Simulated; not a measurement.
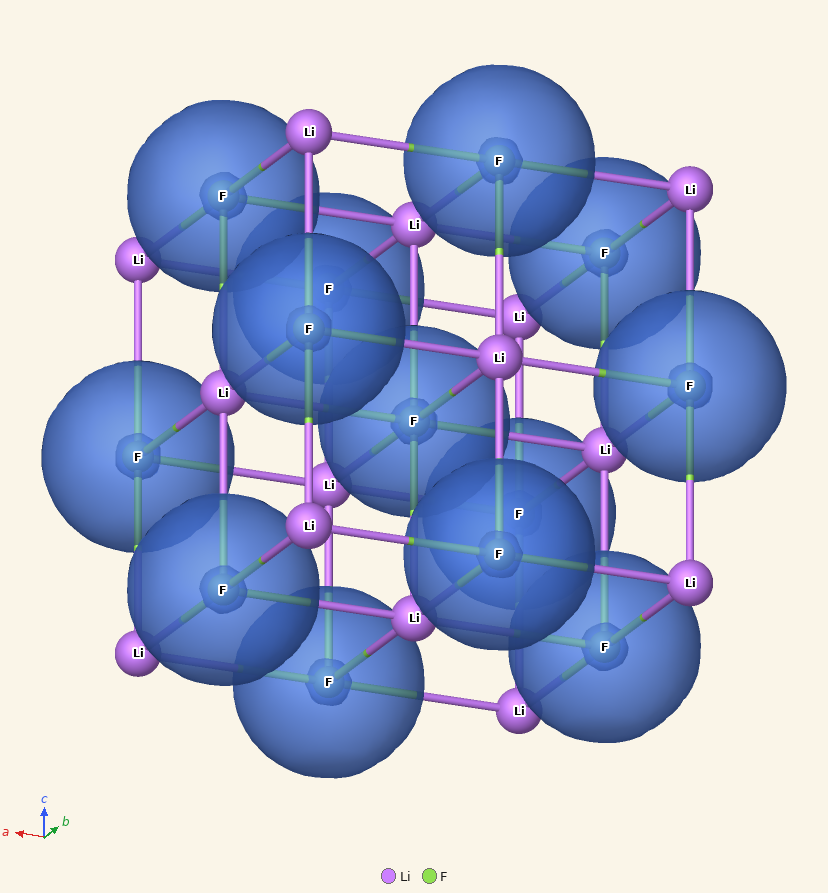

Figure. LiF. Isosurface of the ELF at 0.6 (blue), seen at an oblique angle. Only the valence region is drawn (cores and ρ < 0.01 e/Å³ removed). Sticks mark near contacts.

Space group Fm-3m; computed pressure about −8 GPa in this cell.

Computed with DFT, LDA, PAW with the program's default frozen-core files, scalar-relativistic.

```
Li F
1.0
     4.05468    0.00000    0.00000
     0.00000    4.05468    0.00000
     0.00000    0.00000    4.05468
Li F
4 4
Direct
  0.00000 0.00000 0.00000
  0.50000 0.50000 0.00000
  0.50000 0.00000 0.50000
  0.00000 0.50000 0.50000
  0.50000 0.00000 0.00000
  0.00000 0.50000 0.00000
  0.00000 0.00000 0.50000
  0.50000 0.50000 0.50000
```

> What do the ELF domains correspond to?

At this value the surface marks out four regions wrapped around F (the valence shell of each), counted in one cell of 8 atoms. Any copies at cell faces, edges or corners count once.

Values along some short contacts:
Li–F (2.03 Å): the ELF peaks at about 0.80 in the valence shell of F, 0.6 Å from its nucleus, and falls to about 0 next to Li; a closed-shell, largely ionic contact.

> Does the calculation make it a metal, or give it a gap?

It is gapped, with a Kohn–Sham gap of 8.7 eV on the k-point mesh, an upper bound to the gap of this method.

A run of the calculation behind this (2 atoms in its input) took 1.2 s (wall time) on one thread of Arm Neoverse V2, with a peak memory of 0.28 GiB. Launch command: `dft run input.yaml --threads 1 --pin off --max-ram 3072MiB --backend cpu --events-out ev --progress --plain --runs-dir out`. The host was shared with other jobs. The program was a development build.
